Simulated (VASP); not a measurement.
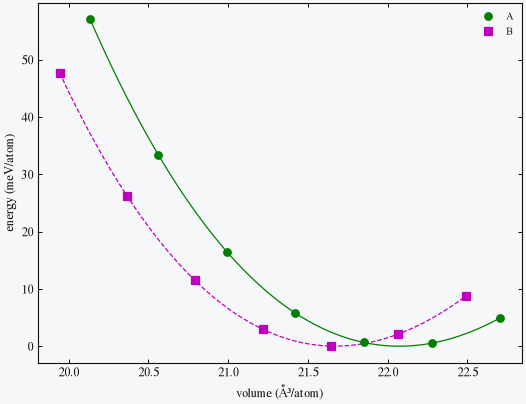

The figure compares two calculations of the energy against volume, each curve from its own zero. The first is for ZrGeTe, space group P4/nmm (No. 129).

The cell holds 6 atoms.

Method: plane-wave DFT, no spin polarisation; energies at scaled volumes of the given cell, shape and fractions fixed, counted from the fit's minimum, third-order Birch-Murnaghan fit (VASP 6.6.1). Level: PBE.

```
       setting                                 value
        k mesh                                 7×7×3
   occupations                           Fermi–Dirac
smearing width                               0.05 eV
    potentials  VASP PAW PBE potentials, recommended
   wave cutoff                                520 eV
```

In the second, Zr is replaced by Hf on all its sites, which gives HfGeTe in the same structure.

Question: Which of A and B is the second calculation, and what did the change do?

Answer: B. The equilibrium volume falls from 22.07 to 21.67 Å³/atom (−1.8 %) and the bulk modulus rises from 91.6 to 96.1 GPa (+4.9 %).

For both, limits of the calculation: the atomic fractions, and in a volume scan the shape, are frozen while scaling, which makes layered, chain and framework solids too stiff.

V0 and the bulk modulus come from third-order Birch–Murnaghan fits.

Wall times with 6 atoms in the input: PBE single point (2 runs), 2.7 to 2.8 min each; PBE equation of state (14 runs), 2 to 23 min each. They ran on one MPI rank of AMD EPYC 7R13 (Zen 3) or Intel Xeon Platinum 8375C (Ice Lake). Launch command: `mpirun -np 1 vasp_std > vasp.out`. Each time covers all that its run computed. The hosts were shared, so the times are rough.
